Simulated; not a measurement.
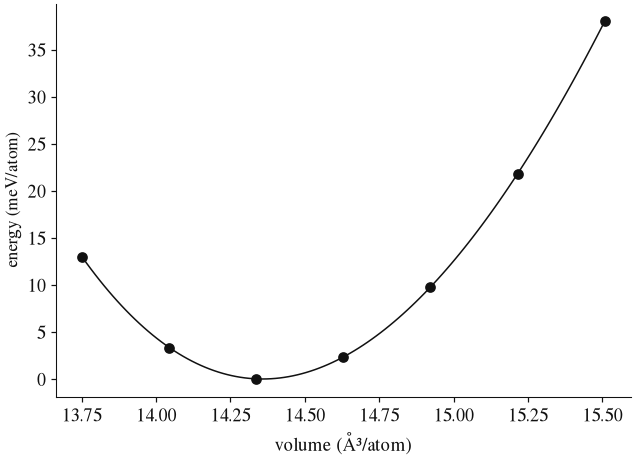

The picture above shows the energy against volume.

Computed with an electronic-structure code: plane-wave DFT, no spin polarisation; energies at scaled volumes of the given cell, shape and fractions fixed, counted from the fit's minimum, third-order Birch-Murnaghan fit. Level: PBE0.

> For which of these solids was it computed?
A. PdPt, R-3m (No. 166)
B. TiSi, Cmmm (No. 65)
C. BiTe, Fm-3m (No. 225)

B, TiSi: energy from 0.01 meV/atom to 37.99 meV/atom, V0 14.36 Å³/atom, B0 151 GPa. The others give: PdPt, energy from 0.02 meV/atom to 54.53 meV/atom, V0 14.89 Å³/atom, B0 237 GPa; BiTe, energy from 0.32 meV/atom to 39.54 meV/atom, V0 32.93 Å³/atom, B0 56.5 GPa.

For BiTe, limits of the calculation: coarse k mesh; spin-orbit coupling left out, heavy elements.

For PdPt, limits of the calculation: coarse k mesh; spin-orbit coupling left out, heavy elements; the atomic fractions, and in a volume scan the shape, are frozen while scaling, which makes layered, chain and framework solids too stiff.

For TiSi, limits of the calculation: the atomic fractions, and in a volume scan the shape, are frozen while scaling, which makes layered, chain and framework solids too stiff.

Wall time of the runs with 2 atoms in the input: PBE0 equation of state (3 runs), 86 s to 39 min each; PBE0 single point (7 runs), 2.6 to 14 min each. They ran on 2 threads of various Arm Neoverse and Intel Xeon processors. Each time covers all that its run computed. The hosts were shared, so the times are rough. The program was a development build.
